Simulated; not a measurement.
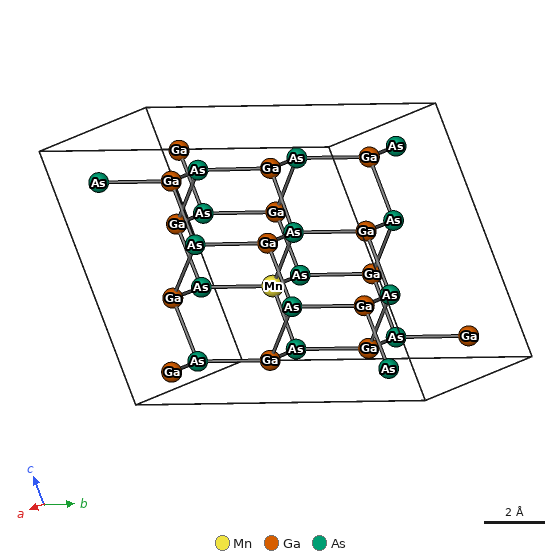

A ball-and-stick rendering, viewed from a general direction. The supercell is outlined; an atom on or near a face, edge or corner is repeated at each equivalent position. The host is GaAs, in a cell of 32 sites, and the cell is neutral.

What imperfection does the supercell contain?

Answer. Manganese on a gallium site (a substitutional impurity). It is bonded to four As in a tetrahedral arrangement at about 2.4 Å.

Calculation details: unnamed code, DFT PBEsol, scalar-relativistic, plane waves, PAW; a cutoff energy of 420 eV, a 3×3×3 mesh of k-points, Gaussian smearing of 0.02 eV, collinear spins.

Is there a net spin in the supercell?

Answer. Yes, 4.0 μB in the cell.

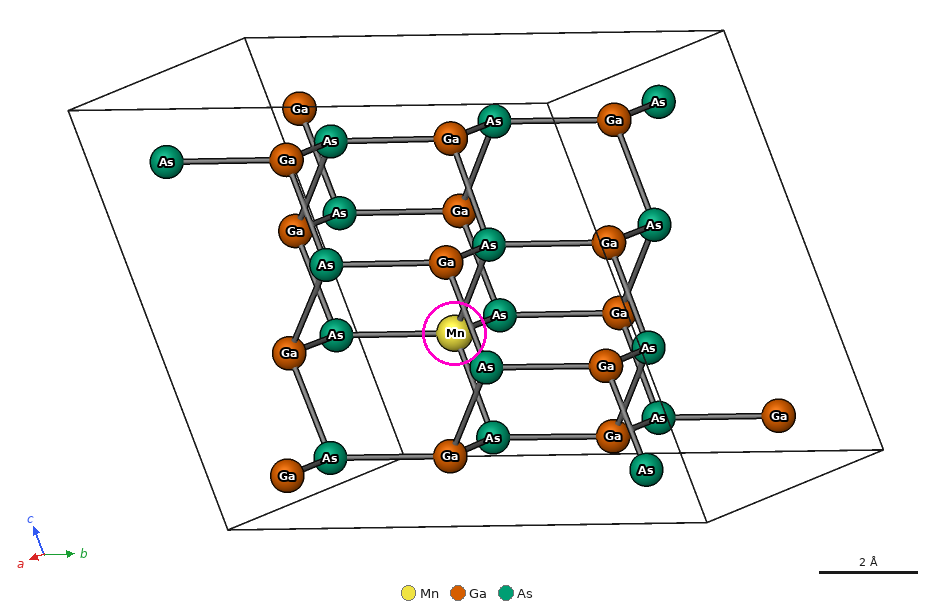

The same cell with a ring at the defect's site.

The atoms were relaxed in the host's cell with the program, DFT PBEsol, scalar-relativistic, plane waves, PAW.

Cost: the PBEsol relaxation behind this (32 atoms in its input) took 11 min of wall time on 4 threads of Intel Xeon at 2.7 GHz, with a peak memory of 6.1 GiB. The machine was shared with other jobs. The program was a development build.
